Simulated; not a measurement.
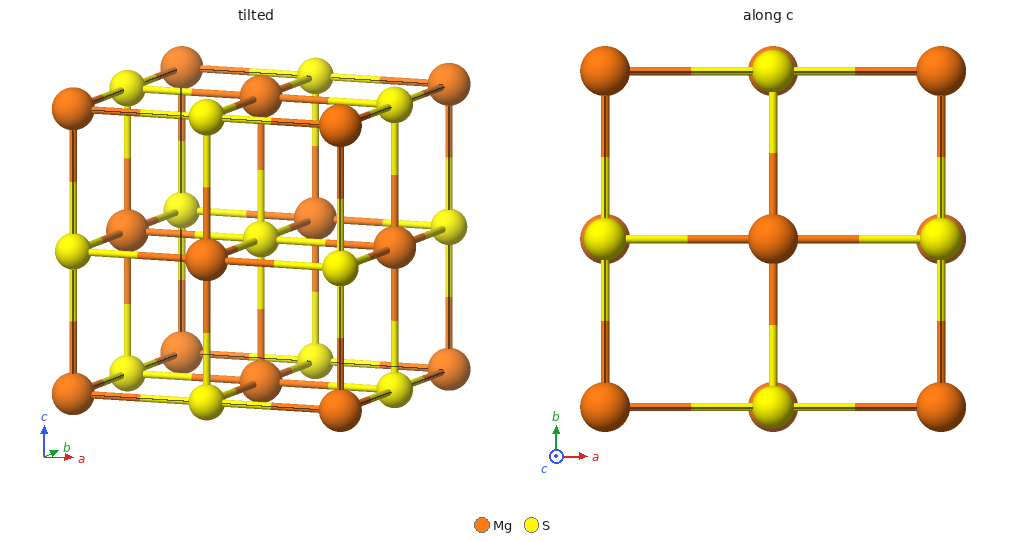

This ball-and-stick model is shown slightly off an axis and along the c axis. The conventional unit cell is outlined; an atom on or near a face, edge or corner is repeated at each equivalent position.

MgS, space group Fm-3m (No. 225), a = 5.18 Å, b = 5.18 Å, c = 5.18 Å, α = 90.00°, β = 90.00°, γ = 90.00°.

The calculation used DFT PBEsol, scalar-relativistic, plane waves, PAW, with a kinetic-energy cutoff of 420 eV, k-points about 0.26 Å⁻¹ apart, Gaussian smearing of 0.02 eV, no spin polarisation.

Question: Does it come out as a metal, or with a gap?

Answer: A semiconductor at this level, with a gap of 2.73 eV, indirect; the smallest direct gap is 3.69 eV.

Its origin is a structure as deposited in the Crystallography Open Database. Earlier steps of the study, as a rule a relaxation of our own, may have changed the cell and positions, so they can lie some per cent off the listed ones. An electronic-structure calculation with the program was run on it.

Cost: the run behind this (2 atoms in its input, 3 SCF iterations) took 2.1 s on one thread of Arm Neoverse V1, with a peak memory of 0.25 GiB. The host was shared, so the time is rough. The program was a development build.
